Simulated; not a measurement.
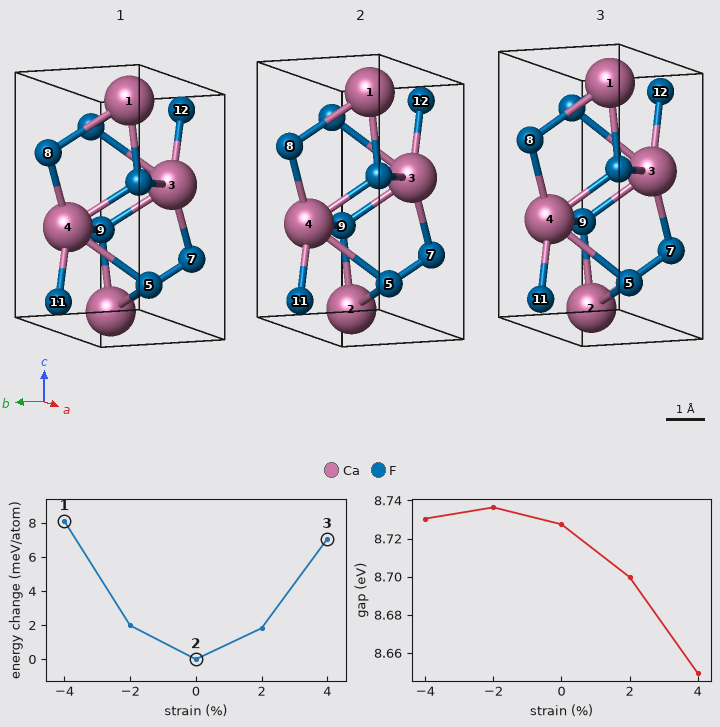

Members of a series of calculations on a crystal of CaF$_{2}$ (set up in Pnma), marked on the first curve. A ball-and-stick model of the cell of the calculation, seen from a free direction.

Theory: DFT r2SCAN, scalar-relativistic, plane waves, PAW. Settings: plane-wave cutoff 500 eV; k-point mesh 4 × 6 × 4; occupations gaussian; smearing width 0.02 eV; no spin polarisation.

> Which kind of strain is it, and how does the structure respond?

Uniaxial strain along c; a, b and atoms relaxed. 1 (strain −4.0 %): energy change 8.1 meV/atom, volume 12.11 Å³ per atom, gap 8.73 eV. 2 (strain 0.0 %): energy change 0.0 meV/atom, volume 12.27 Å³ per atom, gap 8.73 eV. 3 (strain 4.0 %): energy change 7.1 meV/atom, volume 12.49 Å³ per atom, gap 8.65 eV. The rest compares 1 with 3. The drawn cell changes as follows: a 5.995 → 5.862 Å (−2.2 %), b 3.622 → 3.528 Å (−2.6 %), c 6.692 → 7.250 Å (+8.3 %); the volume changes by +3.2 %. Among the bonded contacts that change: Ca–F 2.238 → 2.350 Å, Ca–F 2.303 → 2.402 Å, Ca–F 2.483 → 2.385 Å.

Wall-clock times with 12 atoms in the input, where recorded: r2SCAN single point, 9.9 s; r2SCAN cell relaxation (4 runs), 45 to 67 s each. They ran on 2 threads of Intel Xeon 6975P-C (Granite Rapids). This isn't a like-for-like benchmark. The hosts were shared, so the times are rough. The program was a development build.
